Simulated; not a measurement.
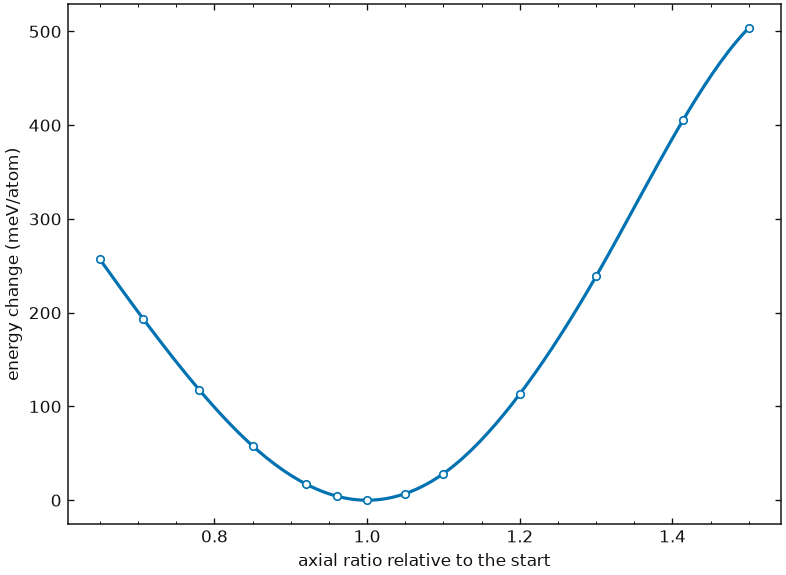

The figure shows the energy change against relative axial ratio.

Method: deformation of a crystal at fixed volume, lengths along the axis scaled against those across it, fractional coordinates fixed, by plane-wave density functional theory with PAW datasets, free energies less that of the undisturbed cell, pressure positive in compression; scalar-relativistic. Level: PBE, no spin polarisation.

For which of these solids was it computed?
A. CaF₂, Fm-3m (No. 225), 13.6 Å³/atom, path tetragonal
B. GaAs, F-43m (No. 216), 22.6 Å³/atom, path tetragonal
C. Al, Im-3m (No. 229), 16.9 Å³/atom, path trigonal

B, GaAs: energy change from 0 meV/atom to 504 meV/atom. The others give: CaF₂, energy change from 0 meV/atom to 770 meV/atom; Al, energy change from 0 meV/atom to 5080 meV/atom.

For CaF₂, limits of the calculation: reference crystal is not relaxed.

For GaAs, limits of the calculation: coarse k mesh; gap closes along the scan on a mesh chosen for the insulator; reference crystal is not relaxed.

Timing: 36 of the runs behind this (PBE single point) took 2.9 to 20 s of wall time each (median 8.2 s), on one thread of various Intel Xeon processors. Launch command: `dft run input.yaml --threads 1 --pin off --max-ram 2560MiB --backend cpu --events-out ev --progress --plain --runs-dir out`. The hosts were shared, and the program was a development build.
